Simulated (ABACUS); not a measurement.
Geometry relaxation of GaP (part 2 of 3)

Continued. System: GaP (F-43m, 2 atoms in the cell). Method: Kohn-Sham DFT of a periodic cell, SCAN, SG15 ONCV 1.2 PBE, no spin polarisation (ABACUS 3.10.1); cutoff 1360.57 eV, 6×6×6 k-mesh, fermi-dirac of 0.05 eV. The structure derives from an entry of the Crystallography Open Database.

Geometry of the input (Å; fractional positions):
```
-2.7252  0.0000  2.7252
0.0000  2.7252  2.7252
-2.7252  2.7252  0.0000
Ga 0.0000  0.0000  0.0000
P  0.2500  0.2500  0.2500
```

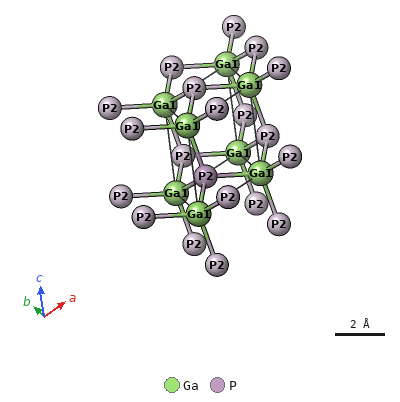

Figure 1. The geometry at step 1 of the log (ball-and-stick view of the cell of the calculation, seen slightly off an axis; neighbours outside the cell are drawn fainter; atoms are numbered from 1 in the order of the input).

Output, continued:
```
----------------------------------------------------------
 E_KohnSham     -143.5398873075      -1952.9603576597
 E_Harris       -143.5410643400      -1952.9763720090
 E_Fermi        0.6140862566         8.3550721533
----------------------------------------------------------

 LCAO ALGORITHM --------------- ION=   1  ELEC=   8--------------------------------

 Density error is 1.4524748554e-05
----------------------------------------------------------
     Energy           Rydberg                 eV
----------------------------------------------------------
 E_KohnSham     -143.5398873105      -1952.9603577005
 E_Harris       -143.5402052086      -1952.9646829264
 E_Fermi        0.6140867196         8.3550784522
----------------------------------------------------------

 LCAO ALGORITHM --------------- ION=   1  ELEC=   9--------------------------------

 Density error is 1.26078623935e-06
----------------------------------------------------------
     Energy           Rydberg                 eV
----------------------------------------------------------
 E_KohnSham     -143.5398873110      -1952.9603577070
 E_Harris       -143.5399295286      -1952.9609321074
 E_Fermi        0.6140842353         8.3550446525
----------------------------------------------------------

 LCAO ALGORITHM --------------- ION=   1  ELEC=  10--------------------------------

 Density error is 5.69275043326e-07
----------------------------------------------------------
     Energy           Rydberg                 eV
----------------------------------------------------------
 E_KohnSham     -143.5398873110      -1952.9603577073
 E_Harris       -143.5398732367      -1952.9601662169
 E_Fermi        0.6140834781         8.3550343493
----------------------------------------------------------

 LCAO ALGORITHM --------------- ION=   1  ELEC=  11--------------------------------

 Density error is 9.99601175713e-09
----------------------------------------------------------
     Energy           Rydberg                 eV
----------------------------------------------------------
 E_KohnSham     -143.5398873110      -1952.9603577073
 E_KS(sigma->0) -143.5398873109      -1952.9603577067
 E_Harris       -143.5398871774      -1952.9603558901
 E_band         -3.6597999360        -49.7941326697
 E_one_elec     -77.3067946566       -1051.8129014460
 E_Hartree      50.6484514978        689.1075352472
 E_xc           -20.4039202656       -277.6095771497
 E_Ewald        -96.4776238865       -1312.6454143577
 E_entropy(-TS) -0.0000000001        -0.0000000010
 E_descf        0.0000000000         0.0000000000
 E_exx          0.0000000000         0.0000000000
 E_Fermi        0.6140836487         8.3550366710
----------------------------------------------------------

 charge density convergence is achieved
 final etot is -1952.9603577 eV
 EFERMI = 8.355036671 eV

 STATE ENERGY(eV) AND OCCUPATIONS    NSPIN == 1
[... levels at 16 further k points ...]

 correction force for each atom along direction 1 is -0.0119337
 correction force for each atom along direction 2 is 0.0127701
 correction force for each atom along direction 3 is 0.0268530
------------------------------------------------------------------------------------------
 TOTAL-FORCE (eV/Angstrom)
------------------------------------------------------------------------------------------
                       Ga1         0.0000000000         0.0000000000         0.0000000000
                        P1         0.0000000000         0.0000000000         0.0000000000
------------------------------------------------------------------------------------------

----------------------------------------------------------------
 TOTAL-STRESS (KBAR)
----------------------------------------------------------------
        -2.3074246661         0.0000000000        -0.0000000000
        -0.0000000000        -2.3074246661         0.0000000000
        -0.0000000000         0.0000000000        -2.3074246661
----------------------------------------------------------------
 TOTAL-PRESSURE: -2.307425 KBAR

 Largest gradient in force is 0.000000 eV/A.
 Threshold is 0.010000 eV/A.

 Largest gradient in stress is 2.307425 kbar.
 Threshold is 1.000000 kbar.

 Relaxation is not converged yet!
DIRECT COORDINATES
    atom                   x                   y                   z     mag                  vx                  vy                  vz
taud_Ga1            0.0000000000        0.0000000000        0.0000000000  0.0000        0.0000000000        0.0000000000        0.0000000000
taud_P1            0.2500000000        0.2500000000        0.2500000000  0.0000        0.0000000000        0.0000000000        0.0000000000

                          Volume (Bohr^3) = 271.985227
                             Volume (A^3) = 40.304004

 Lattice vectors: (Cartesian coordinate: in unit of a_0)
            -0.499271           +0.000000           +0.499271
            +0.000000           +0.499271           +0.499271
            -0.499271           +0.499271           +0.000000
 Reciprocal vectors: (Cartesian coordinate: in unit of 2 pi/a_0)
            -1.001460           -1.001460           +1.001460
            +1.001460           +1.001460           +1.001460
            -1.001460           +1.001460           -1.001460

 -------------------------------------------
 STEP OF RELAXATION : 2
 -------------------------------------------

[... set-up of the moved cell ...]

 LCAO ALGORITHM --------------- ION=   2  ELEC=   1--------------------------------

 Density error is 0.000432382495
----------------------------------------------------------
     Energy           Rydberg                 eV
----------------------------------------------------------
 E_KohnSham     -143.5398817073      -1952.9602814648
 E_Harris       -143.5310233703      -1952.8397576070
 E_Fermi        0.6185760568         8.4161590188
----------------------------------------------------------

[... 5 further cycles ...]
 LCAO ALGORITHM --------------- ION=   2  ELEC=   7--------------------------------

 Density error is 0.000000072336
----------------------------------------------------------
     Energy           Rydberg                 eV
----------------------------------------------------------
 E_KohnSham     -143.5398920826      -1952.9604226291
 E_KS(sigma->0) -143.5398920826      -1952.9604226286
 E_Harris       -143.5398928801      -1952.9604334795
 E_band         -3.5983190069        -48.9576417154
 E_one_elec     -77.0839852000       -1048.7814232676
 E_Hartree      50.5712237192        688.0567974141
 E_xc           -20.4086861959       -277.6744209587
 E_Ewald        -96.6184444059       -1314.5613758159
 E_entropy(-TS) -0.0000000001        -0.0000000009
 E_descf        0.0000000000         0.0000000000
 E_exx          0.0000000000         0.0000000000
 E_Fermi        0.6186111347         8.4166362785
----------------------------------------------------------

 charge density convergence is achieved
 final etot is -1952.96042262905 eV
 EFERMI = 8.41663627853 eV

 STATE ENERGY(eV) AND OCCUPATIONS    NSPIN == 1
[... levels at 16 further k points ...]

 correction force for each atom along direction 1 is -0.011987
 correction force for each atom along direction 2 is 0.012779
 correction force for each atom along direction 3 is 0.026919
------------------------------------------------------------------------------------------
 TOTAL-FORCE (eV/Angstrom)
------------------------------------------------------------------------------------------
                       Ga1         0.0000000000         0.0000000000         0.0000000000
                        P1         0.0000000000         0.0000000000         0.0000000000
------------------------------------------------------------------------------------------

----------------------------------------------------------------
 TOTAL-STRESS (KBAR)
----------------------------------------------------------------
         1.7599071864         0.0000000000        -0.0000000000
         0.0000000000         1.7599071864        -0.0000000000
        -0.0000000000        -0.0000000000         1.7599071864
----------------------------------------------------------------
 TOTAL-PRESSURE: 1.759907 KBAR

 Largest gradient in force is 0.000000 eV/A.
 Threshold is 0.010000 eV/A.

 Largest gradient in stress is 1.759907 kbar.
 Threshold is 1.000000 kbar.

 Relaxation is not converged yet!
DIRECT COORDINATES
    atom                   x                   y                   z     mag                  vx                  vy                  vz
taud_Ga1            0.0000000000        0.0000000000        0.0000000000  0.0000        0.0000000000        0.0000000000        0.0000000000
taud_P1            0.2500000000        0.2500000000        0.2500000000  0.0000        0.0000000000        0.0000000000        0.0000000000

                          Volume (Bohr^3) = 272.378750
                             Volume (A^3) = 40.362318

 Lattice vectors: (Cartesian coordinate: in unit of a_0)
            -0.499512           +0.000000           +0.499512
            +0.000000           +0.499512           +0.499512
            -0.499512           +0.499512           +0.000000
 Reciprocal vectors: (Cartesian coordinate: in unit of 2 pi/a_0)
            -1.000977           -1.000977           +1.000977
            +1.000977           +1.000977           +1.000977
            -1.000977           +1.000977           -1.000977

 -------------------------------------------
 STEP OF RELAXATION : 3
 -------------------------------------------

[... set-up of the moved cell ...]

 LCAO ALGORITHM --------------- ION=   3  ELEC=   1--------------------------------

 Density error is 0.000254565173
----------------------------------------------------------
     Energy           Rydberg                 eV
----------------------------------------------------------
 E_KohnSham     -143.5398936043      -1952.9604433316
 E_Harris       -143.5446165771      -1953.0247026735
 E_Fermi        0.6178473623         8.4062446216
----------------------------------------------------------

[... 5 further cycles ...]
 LCAO ALGORITHM --------------- ION=   3  ELEC=   7--------------------------------

 Density error is 0.000000011660
----------------------------------------------------------
     Energy           Rydberg                 eV
----------------------------------------------------------
 E_KohnSham     -143.5398946147      -1952.9604570796
 E_KS(sigma->0) -143.5398946147      -1952.9604570791
 E_Harris       -143.5398946278      -1952.9604572581
 E_band         -3.6186567075        -49.2343503272
 E_one_elec     -77.1576378459       -1049.7835189244
 E_Hartree      50.5967446461        688.4040274383
 E_xc           -20.4071097435       -277.6529722228
 E_Ewald        -96.5718916714       -1313.9279933697
 E_entropy(-TS) -0.0000000001        -0.0000000010
 E_descf        0.0000000000         0.0000000000
 E_exx          0.0000000000         0.0000000000
 E_Fermi        0.6177316757         8.4046706252
----------------------------------------------------------

 charge density convergence is achieved
 final etot is -1952.96045707957 eV
 EFERMI = 8.40467062516 eV

 STATE ENERGY(eV) AND OCCUPATIONS    NSPIN == 1
 1/16 kpoint (Cartesian) = 0.00000 0.00000 0.00000 (1165 pws)
       1      -6.627249       0.009259
       2      -6.627249       0.009259
       3      -6.627249       0.009259
       4      -6.504671       0.009259
       5      -6.504671       0.009259
       6      -5.708193       0.009259
       7       7.509221       0.009259
       8       7.509221       0.009259
       9       7.509221       0.009259
      10       9.592570       0.000000
      11      11.543212       0.000000
      12      11.543212       0.000000
      13      11.543212       0.000000

 2/16 kpoint (Cartesian) = -0.16683 0.16683 0.16683 (1162 pws)
       1      -6.684260       0.074074
       2      -6.617004       0.074074
       3      -6.617004       0.074074
       4      -6.504473       0.074074
       5      -6.504473       0.074074
       6      -5.317095       0.074074
       7       4.956594       0.074074
       8       7.104394       0.074074
       9       7.104394       0.074074
      10      10.127064       0.000000
      11      12.155437       0.000000
      12      12.155437       0.000000
      13      12.982420       0.000000

 3/16 kpoint (Cartesian) = -0.33366 0.33366 0.33366 (1161 pws)
       1      -6.758314       0.074074
       2      -6.600973       0.074074
       3      -6.600973       0.074074
       4      -6.499433       0.074074
       5      -6.499433       0.074074
       6      -4.314726       0.074074
       7       1.966097       0.074074
       8       6.509860       0.074074
       9       6.509860       0.074074
      10       9.565306       0.000000
      11      12.605398       0.000000
      12      12.605398       0.000000
      13      15.934361       0.000000

 4/16 kpoint (Cartesian) = -0.50049 0.50049 0.50049 (1158 pws)
       1      -6.785768       0.037037
       2      -6.595792       0.037037
       3      -6.595792       0.037037
       4      -6.494151       0.037037
       5      -6.494151       0.037037
       6      -3.503543       0.037037
       7       0.457270       0.037037
       8       6.272144       0.037037
       9       6.272144       0.037037
      10       9.320780       0.000000
      11      12.515290       0.000000
      12      12.515290       0.000000
      13      17.308862       0.000000

 5/16 kpoint (Cartesian) = 0.00000 0.00000 0.33366 (1157 pws)
       1      -6.703665       0.055556
       2      -6.606535       0.055556
       3      -6.606535       0.055556
       4      -6.515087       0.055556
       5      -6.497711       0.055556
       6      -5.188512       0.055556
       7       5.092499       0.055556
       8       6.424410       0.055556
       9       6.424410       0.055556
      10      10.464704       0.000000
      11      11.719935       0.000000
      12      13.225451       0.000000
      13      13.225451       0.000000

 6/16 kpoint (Cartesian) = -0.16683 0.16683 0.50049 (1165 pws)
       1      -6.758495       0.222222
       2      -6.592496       0.222222
       3      -6.587833       0.222222
       4      -6.519645       0.222222
       5      -6.491944       0.222222
       6      -4.387444       0.222222
       7       2.762573       0.222222
       8       5.585787       0.222222
       9       5.820488       0.222222
      10      10.541995       0.000000
      11      12.082966       0.000000
      12      13.881864       0.000000
      13      14.101011       0.000000

[... levels at 10 further k points ...]

 correction force for each atom along direction 1 is -0.011969
 correction force for each atom along direction 2 is 0.012776
 correction force for each atom along direction 3 is 0.026897
------------------------------------------------------------------------------------------
 TOTAL-FORCE (eV/Angstrom)
------------------------------------------------------------------------------------------
                       Ga1         0.0000000000         0.0000000000         0.0000000000
                        P1         0.0000000000         0.0000000000         0.0000000000
------------------------------------------------------------------------------------------

----------------------------------------------------------------
 TOTAL-STRESS (KBAR)
----------------------------------------------------------------
         0.4055091957         0.0000000000         0.0000000000
         0.0000000000         0.4055091957        -0.0000000000
         0.0000000000         0.0000000000         0.4055091957
----------------------------------------------------------------
 TOTAL-PRESSURE: 0.405509 KBAR

 Largest gradient in force is 0.000000 eV/A.
 Threshold is 0.010000 eV/A.

 Largest gradient in stress is 0.405509 kbar.
 Threshold is 1.000000 kbar.

 Relaxation is converged!

 --------------------------------------------
 !FINAL_ETOT_IS -1952.9604570795681866 eV
 --------------------------------------------
```

File mulliken.txt:
```
 2
CALCULATE THE MULLIkEN ANALYSIS FOR EACH ATOM
 Total charge:	18
Decomposed Mulliken populations
0                             Zeta of Ga              Spin 1
s                                      0              1.3773
s                                      1              0.0084
SUM OVER M+Zeta                                       1.3857

pz                                     0              0.4717
px                                     0              0.6079
py                                     0              0.5588
SUM OVER M                                            1.6385
pz                                     1             -0.0520
px                                     1             -0.0159
py                                     1             -0.0061
SUM OVER M                                           -0.0740
SUM OVER M+Zeta                                       1.5645

dz^2                                   0              1.9995
dxz                                    0              1.9953
dyz                                    0              1.9963
dx^2-y^2                               0              1.9998
dxy                                    0              1.9966
SUM OVER M                                            9.9876
dz^2                                   1              0.0847
dxz                                    1              0.0718
dyz                                    1              0.0861
dx^2-y^2                               1              0.0366
dxy                                    1              0.1147
SUM OVER M                                            0.3938
SUM OVER M+Zeta                                      10.3813

SUM OVER M+Zeta+L                                    13.3315

Total Charge on atom:                 Ga             13.3315


1                              Zeta of P              Spin 1
s                                      0              1.7004
s                                      1              0.0295
SUM OVER M+Zeta                                       1.7299

pz                                     0              0.8786
px                                     0              1.0047
py                                     0              0.9631
SUM OVER M                                            2.8464
pz                                     1             -0.0531
px                                     1             -0.0041
py                                     1             -0.0147
SUM OVER M                                           -0.0718
SUM OVER M+Zeta                                       2.7745

dz^2                                   0              0.0278
dxz                                    0              0.0314
dyz                                    0              0.0386
dx^2-y^2                               0              0.0131
dxy                                    0              0.0532
SUM OVER M                                            0.1640
SUM OVER M+Zeta                                       0.1640

SUM OVER M+Zeta+L                                     4.6685

Total Charge on atom:                  P              4.6685
```

Trajectory as extended XYZ (Å, eV, eV/Å), 3 frames, from step=0 to step=2:
```
2
Lattice="-2.7252 0.0000 2.7252 0.0000 2.7252 2.7252 -2.7252 2.7252 0.0000" Properties=species:S:1:pos:R:3:forces:R:3 step=0 energy=-1952.96036 pressure_GPa=-0.23
Ga    0.0000    0.0000    0.0000    0.0000   0.0000   0.0000
P    -1.3626    1.3626    1.3626    0.0000   0.0000   0.0000
2
Lattice="-2.7213 0.0000 2.7213 0.0000 2.7213 2.7213 -2.7213 2.7213 0.0000" Properties=species:S:1:pos:R:3:forces:R:3 step=1 energy=-1952.96042 pressure_GPa=0.18
Ga    0.0000    0.0000    0.0000    0.0000   0.0000   0.0000
P    -1.3606    1.3606    1.3606    0.0000   0.0000   0.0000
2
Lattice="-2.7226 0.0000 2.7226 0.0000 2.7226 2.7226 -2.7226 2.7226 0.0000" Properties=species:S:1:pos:R:3:forces:R:3 step=2 energy=-1952.96046 pressure_GPa=0.04
Ga    0.0000    0.0000    0.0000    0.0000   0.0000   0.0000
P    -1.3613    1.3613    1.3613    0.0000   0.0000   0.0000
```

The command was `OMP_NUM_THREADS=1 mpirun -np 4 abacus > log`.
